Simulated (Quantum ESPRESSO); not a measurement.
## Electronic-structure run, with input and output: Ni (part 2 of 2)

Ni (Fm-3m, 1 atom in the cell); Kohn-Sham DFT of a periodic cell, LDA, PseudoDojo 0.4.1 SR LDA standard, spin-polarised (Quantum ESPRESSO 7.5); cutoff 1333.36 eV, 13×13×13 k-mesh, fermi-dirac of 0.05 eV, collinear spins. The structure derives from a Materials Project entry.

Geometry of the input (Å; fractional positions):
```
0.0000  1.7376  1.7376
1.7376  0.0000  1.7376
1.7376  1.7376  0.0000
Ni 0.0000  0.0000  0.0000
```

What the program printed, continued:
```
        k(   66) = (  -0.1087857  -0.4351426   0.5439283), wk =   0.0218480
        k(   67) = (  -0.0543928  -0.3807498   0.4895355), wk =   0.0218480
        k(   68) = (   0.0000000  -0.3263570   0.4351426), wk =   0.0109240
        k(   69) = (   0.5439283   0.1087857   0.0000000), wk =   0.0109240
        k(   70) = (  -0.1087857  -0.5439283   0.6527140), wk =   0.0218480
        k(   71) = (  -0.0543928  -0.4895355   0.5983211), wk =   0.0218480
        k(   72) = (   0.0000000  -0.4351426   0.5439283), wk =   0.0109240
        k(   73) = (  -0.0543928  -0.5983211   0.7071068), wk =   0.0109240
        k(   74) = (   0.0000000  -0.5439283   0.6527140), wk =   0.0109240
        k(   75) = (   0.4351426   0.2175713   0.0000000), wk =   0.0109240
        k(   76) = (  -0.2175713  -0.4351426   0.6527140), wk =   0.0218480
        k(   77) = (  -0.1631785  -0.3807498   0.5983211), wk =   0.0218480
        k(   78) = (  -0.1631785  -0.4895355   0.7071068), wk =   0.0109240
        k(   79) = (  -0.1087857  -0.4351426   0.6527140), wk =   0.0218480
        k(   80) = (  -0.0543928  -0.3807498   0.5983211), wk =   0.0218480
        k(   81) = (   0.0000000  -0.3263570   0.5439283), wk =   0.0109240
        k(   82) = (  -0.0543928  -0.4895355   0.7071068), wk =   0.0109240
        k(   83) = (   0.0000000  -0.4351426   0.6527140), wk =   0.0109240
        k(   84) = (  -0.0543928  -0.3807498   0.7071068), wk =   0.0109240

     Dense  grid:     9377 G-vectors     FFT dimensions: (  30,  30,  30)

     Generating pointlists ...
     new r_m :   0.4125 (alat units)  1.9155 (a.u.) for type    1

     Initial potential from superposition of free atoms

     starting charge      17.9998, renormalised to      18.0000
     Starting wfcs are   10 randomized atomic wfcs +    8 random wfcs

     Self-consistent Calculation

     iteration #  1     ecut=    98.00 Ry     beta= 0.30
     Davidson diagonalization with overlap
     ethr =  1.00E-02,  avg # of iterations =  5.4

     Threshold (ethr) on eigenvalues was too large:
     Diagonalizing with lowered threshold

     Davidson diagonalization with overlap
     ethr =  3.88E-05,  avg # of iterations =  2.8

     total energy              =    -335.33189318 Ry
     estimated scf accuracy    <       0.00699631 Ry

     total magnetization       =     0.65 Bohr mag/cell
     absolute magnetization    =     0.69 Bohr mag/cell

     iteration #  2     ecut=    98.00 Ry     beta= 0.30
     Davidson diagonalization with overlap
     ethr =  3.89E-05,  avg # of iterations =  1.0

     total energy              =    -335.33273275 Ry
     estimated scf accuracy    <       0.00324104 Ry

     total magnetization       =     0.64 Bohr mag/cell
     absolute magnetization    =     0.69 Bohr mag/cell

     iteration #  3     ecut=    98.00 Ry     beta= 0.30
     Davidson diagonalization with overlap
     ethr =  1.80E-05,  avg # of iterations =  1.0

     total energy              =    -335.33293416 Ry
     estimated scf accuracy    <       0.00030479 Ry

     total magnetization       =     0.63 Bohr mag/cell
     absolute magnetization    =     0.68 Bohr mag/cell

     iteration #  4     ecut=    98.00 Ry     beta= 0.30
     Davidson diagonalization with overlap
     ethr =  1.69E-06,  avg # of iterations =  1.4

     total energy              =    -335.33294444 Ry
     estimated scf accuracy    <       0.00001592 Ry

     total magnetization       =     0.62 Bohr mag/cell
     absolute magnetization    =     0.68 Bohr mag/cell

     iteration #  5     ecut=    98.00 Ry     beta= 0.30
     Davidson diagonalization with overlap
     ethr =  8.84E-08,  avg # of iterations =  1.6

     total energy              =    -335.33294646 Ry
     estimated scf accuracy    <       0.00000020 Ry

     total magnetization       =     0.62 Bohr mag/cell
     absolute magnetization    =     0.68 Bohr mag/cell

     iteration #  6     ecut=    98.00 Ry     beta= 0.30
     Davidson diagonalization with overlap
     ethr =  1.12E-09,  avg # of iterations =  1.5

     total energy              =    -335.33294651 Ry
     estimated scf accuracy    <       0.00000007 Ry

     total magnetization       =     0.62 Bohr mag/cell
     absolute magnetization    =     0.68 Bohr mag/cell

     iteration #  7     ecut=    98.00 Ry     beta= 0.30
     Davidson diagonalization with overlap
     ethr =  3.90E-10,  avg # of iterations =  1.2

     total energy              =    -335.33294652 Ry
     estimated scf accuracy    <          6.8E-09 Ry

     total magnetization       =     0.62 Bohr mag/cell
     absolute magnetization    =     0.68 Bohr mag/cell

     iteration #  8     ecut=    98.00 Ry     beta= 0.30
     Davidson diagonalization with overlap
     ethr =  3.78E-11,  avg # of iterations =  2.0

     total energy              =    -335.33294652 Ry
     estimated scf accuracy    <          6.6E-09 Ry

     total magnetization       =     0.62 Bohr mag/cell
     absolute magnetization    =     0.68 Bohr mag/cell

     iteration #  9     ecut=    98.00 Ry     beta= 0.30
     Davidson diagonalization with overlap
     ethr =  3.65E-11,  avg # of iterations =  1.5

     Magnetic moment per site  (integrated on atomic sphere of radius R)
     atom   1 (R=0.413)  charge= 16.6835  magn=  0.6499

     End of self-consistent calculation

     Number of k-points >= 100: set verbosity='high' to print the bands.

     the Fermi energy is    18.9880 ev

!    total energy              =    -335.33294652 Ry
     estimated scf accuracy    <          4.7E-11 Ry
     smearing contrib. (-TS)   =      -0.00097790 Ry
     internal energy E=F+TS    =    -335.33196862 Ry

     The total energy is F=E-TS. E is the sum of the following terms:
     one-electron contribution =    -158.06191465 Ry
     hartree contribution      =      91.27004807 Ry
     xc contribution           =     -42.33657093 Ry
     ewald contribution        =    -226.20353111 Ry

     total magnetization       =     0.62 Bohr mag/cell
     absolute magnetization    =     0.68 Bohr mag/cell

     convergence has been achieved in   9 iterations

     Forces acting on atoms (cartesian axes, Ry/au):

     atom    1 type  1   force =     0.00000000    0.00000000    0.00000000

     Total force =     0.000000     Total SCF correction =     0.000000

     Computing stress (Cartesian axis) and pressure

          total   stress  (Ry/bohr**3)                   (kbar)     P=     -102.46
  -0.00069654  -0.00000000  -0.00000000         -102.46       -0.00       -0.00
  -0.00000000  -0.00069654  -0.00000000           -0.00     -102.46       -0.00
  -0.00000000  -0.00000000  -0.00069654           -0.00       -0.00     -102.46

=------------------------------------------------------------------------------=
   JOB DONE.
=------------------------------------------------------------------------------=
```

File pp_potential.out:
```
This program is part of the open-source Quantum ESPRESSO suite
     for quantum simulation of materials; please cite
         "P. Giannozzi et al., J. Phys.:Condens. Matter 21 395502 (2009);
         "P. Giannozzi et al., J. Phys.:Condens. Matter 29 465901 (2017);
         "P. Giannozzi et al., J. Chem. Phys. 152 154105 (2020);
          URL
     in publications or presentations arising from this work. More details at

     ./tmp/pwscf.save/

     IMPORTANT: XC functional enforced from input :
     Exchange-correlation= PW
                           (   1   4   0   0   0   0   0)
     Any further DFT definition will be discarded
     Please, verify this is what you really want

     G-vector sticks info
     --------------------
     sticks:   dense  smooth     PW     G-vecs:    dense   smooth      PW
     Sum         583     583    187                 9377     9377    1639

     Using Slab Decomposition

     Calling punch_plot, plot_num =  11
     Writing data to file  potential.dat
     Reading data from file  potential.dat

     Writing data to be plotted to file potential.cube
     Plot Type: 3D                     Output format: Gaussian cube

=------------------------------------------------------------------------------=
   JOB DONE.
=------------------------------------------------------------------------------=
```

File pp_elf.out:
```
This program is part of the open-source Quantum ESPRESSO suite
     for quantum simulation of materials; please cite
         "P. Giannozzi et al., J. Phys.:Condens. Matter 21 395502 (2009);
         "P. Giannozzi et al., J. Phys.:Condens. Matter 29 465901 (2017);
         "P. Giannozzi et al., J. Chem. Phys. 152 154105 (2020);
          URL
     in publications or presentations arising from this work. More details at

     ./tmp/pwscf.save/

     IMPORTANT: XC functional enforced from input :
     Exchange-correlation= PW
                           (   1   4   0   0   0   0   0)
     Any further DFT definition will be discarded
     Please, verify this is what you really want

     G-vector sticks info
     --------------------
     sticks:   dense  smooth     PW     G-vecs:    dense   smooth      PW
     Sum         583     583    187                 9377     9377    1639

     Using Slab Decomposition

     Calling punch_plot, plot_num =   8
     Message from routine do_elf_kin:
     elf/kin + US not fully implemented
     Writing data to file  elf.dat
     Reading data from file  elf.dat

     Writing data to be plotted to file elf.cube
     Plot Type: 3D                     Output format: Gaussian cube

=------------------------------------------------------------------------------=
   JOB DONE.
=------------------------------------------------------------------------------=
```

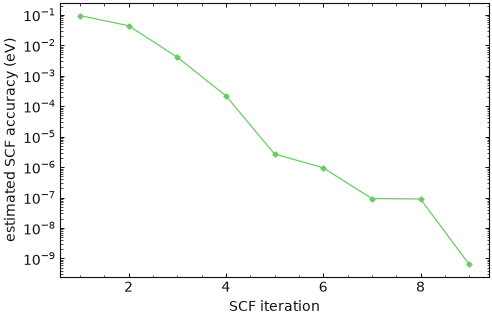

Convergence of the self-consistent field: estimated SCF accuracy against the iteration. The field takes 9 iterations in all.

Results in brief:

| quantity | value |
| --- | --- |
| outcome | converged |
| space group (tolerance 0.01 Å) | Fm-3m (225) |
| electrons treated | 18 |
| free energy | −4562.4372 eV |
| Fermi energy | 18.988 eV |
| gap on the k-point mesh | none (metallic) |
| net moment of the cell | 0.62 μB |
| integrated absolute moment | 0.68 μB |
| pressure | −10.25 GPa |
| largest force (length of the vector) | under 0.001 eV/Å |
| hardware | 1 thread of Arm Neoverse N1, 24 GiB of memory available, shared host |
| wall time | 2 min |
| peak memory | 0.09 GiB |

Notes:

The cell is under a tension of 10.2 GPa at this level, so it is not at its volume of zero pressure.
